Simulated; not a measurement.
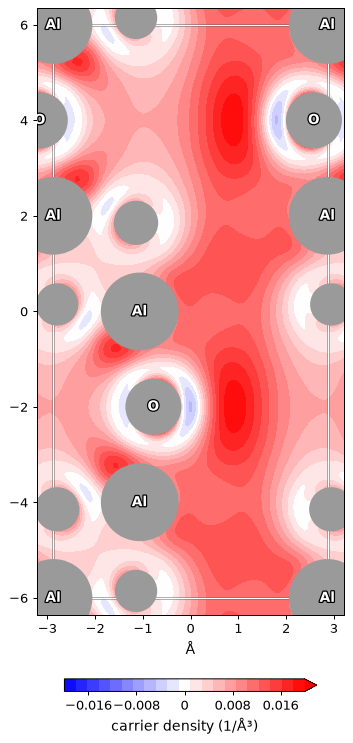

Al2O3. Where the extra electron sits when 0.25 electron is added to the 10-atom cell of the calculation (uniform compensating background, atoms fixed); the change of density for each carrier, counted positive where the carrier is: a map on the (101) plane of the conventional cell, with grey discs over the atomic cores. Cores are masked to 0.8 Å (Al) and 0.6 Å (O).

Space group C2/c. This isn't the usual form at ambient conditions. The cell comes from a database of computed structures, not from a measurement.

Computed with DFT PBE, scalar-relativistic, plane waves, PAW.

Core electrons are frozen (PAW), so the fields are smoothed inside the atomic spheres.

The calculation's input:

```
crystal:
  lattice:
    - [4.4334771845, -2.8698963189, 0.0]
    - [4.4334771845, 2.8698963189, 0.0]
    - [-2.1885524425, 0.0, 4.657856567]
  atoms:
    - { symbol: Al, position: [0.072749, 0.257976, 0.581043] }
    - { symbol: Al, position: [0.927251, 0.742024, 0.418957] }
    - { symbol: Al, position: [0.257976, 0.072749, 0.081043] }
    - { symbol: Al, position: [0.742024, 0.927251, 0.918957] }
    - { symbol: O, position: [0.180622, 0.392686, 0.354953] }
    - { symbol: O, position: [0.042642, 0.957358, 0.25] }
    - { symbol: O, position: [0.607314, 0.819378, 0.145047] }
    - { symbol: O, position: [0.819378, 0.607314, 0.645047] }
    - { symbol: O, position: [0.957358, 0.042642, 0.75] }
    - { symbol: O, position: [0.392686, 0.180622, 0.854953] }
total_charge: -0.25
basis:
  ecutwfc: 500
  fft_grid_basis: typed
kpoints:
  mp_grid: { grid: [6, 6, 6] }
hamiltonian:
  xc: pbe
scf:
  occupations: { method: gaussian, width: 0.05 }
output:
  forces: true
  stress: true
  eigenvalues: true
  bader: true
  write_density: true
  volumetric_format: npy
```

Command:

```sh
dft run input.yaml --threads 2 --pin off --max-ram 4096MiB --backend cpu --events-out ev --progress --plain --runs-dir out
```

The picture shows the conventional cell (a = 8.87 Å, b = 5.74 Å, c = 5.15 Å, α = 90.00°, β = 115.17°, γ = 90.00°).

### Describe the change of density.

Summed over atomic cells sized by the Bader volumes, the added electron divides as O about 90 % and Al about 10 %; these cells fill 10 % (Al) and 90 % (O) of the volume.
- Over the whole cell, outside the cores, it is densest 1.1 Å from an aluminium nucleus and 1.7 Å from an oxygen one.
- The counter-flow of charge adds up to under 0.1 e for each carrier.
- These are shares of the net change, screening included; the states that take the carrier can be more concentrated.

Run times: 92 s (electron) and 93 s (base cell), on 2 threads of Intel(R) Xeon(R) Platinum 8259CL CPU @ 2.50GHz (Skylake/Cascade Lake), with other jobs on the host.
